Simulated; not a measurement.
CoSn₂

Input file:

```
crystal:
  lattice:
    - [-3.1825, 3.1825, 2.7285]
    - [3.1825, -3.1825, 2.7285]
    - [3.1825, 3.1825, -2.7285]
  atoms:
    - { symbol: Co, position: [0.25, 0.25, 0.0] }
    - { symbol: Co, position: [0.75, 0.75, 0.0] }
    - { symbol: Sn, position: [0.658, 0.158, 0.816] }
    - { symbol: Sn, position: [0.158, 0.342, 0.5] }
    - { symbol: Sn, position: [0.342, 0.842, 0.184] }
    - { symbol: Sn, position: [0.842, 0.658, 0.5] }
basis:
  ecutwfc: 420
kpoints:
  mp_grid: { grid: [8, 8, 8] }
hamiltonian:
  xc: pbesol
scf:
  occupations: { method: gaussian, width: 0.1 }
output:
  forces: true
  stress: true
  eigenvalues: true
  write_density: true
  write_potential: true
  elf: true
  volumetric_format: npy
relax:
  adjacent_minimum: "off"
  f_tol: 0.005
  max_steps: 80
  cell: { stress_tol: 0.05 }
```

Run with:

```sh
dft run input.yaml --threads 2 --pin off --max-ram 5120MiB --backend cpu --events-out ev --progress --plain --runs-dir out
```

Below, planes, directions and counts refer to the conventional cell (a = 6.28 Å, b = 6.28 Å, c = 5.40 Å, α = 90.00°, β = 90.00°, γ = 90.00°).

The fields are those of the run's last geometry, not of the input's.

Space group I4/mcm; computed without spin polarisation.

Computed with DFT PBEsol, scalar-relativistic, plane waves, PAW.

> Predict the valence pseudo-density and electron localisation function between the atoms.

Co–Co (2.70 Å): ρ is about 0.26 e/Å³ halfway; the ELF is about 0.35 at the midpoint.

> Does the calculation give a band gap?

It has no gap at the Fermi level at this level of theory.

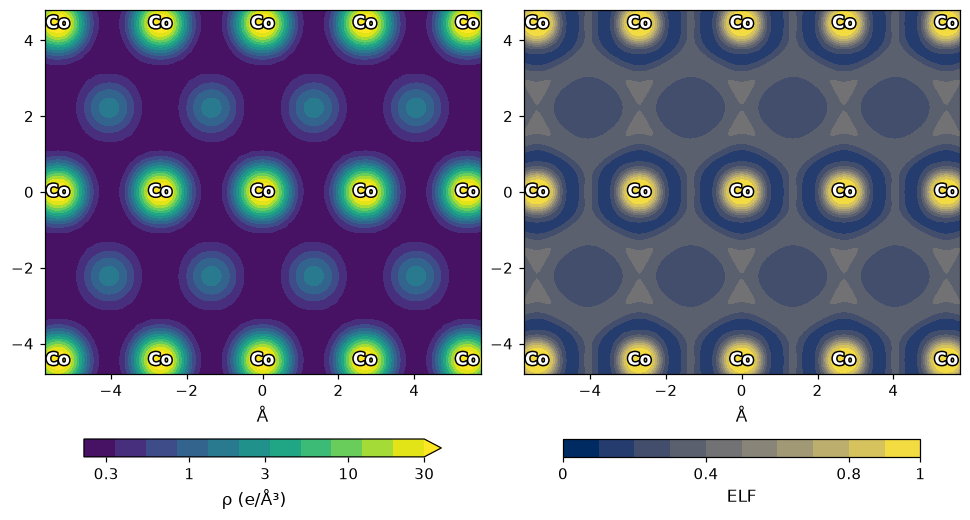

Computed valence pseudo-density and electron localisation function on the (11̄0) plane of the conventional cell, in this order. Atoms just off the plane (Sn, 0.7 Å away) can leave unmarked features too.

Run time: a run of the PBEsol cell relaxation behind this (6 atoms in its input) took 94 s on 2 threads of Arm Neoverse V1, with a peak memory of 0.6 GiB. The host was shared, and the program was a development build.
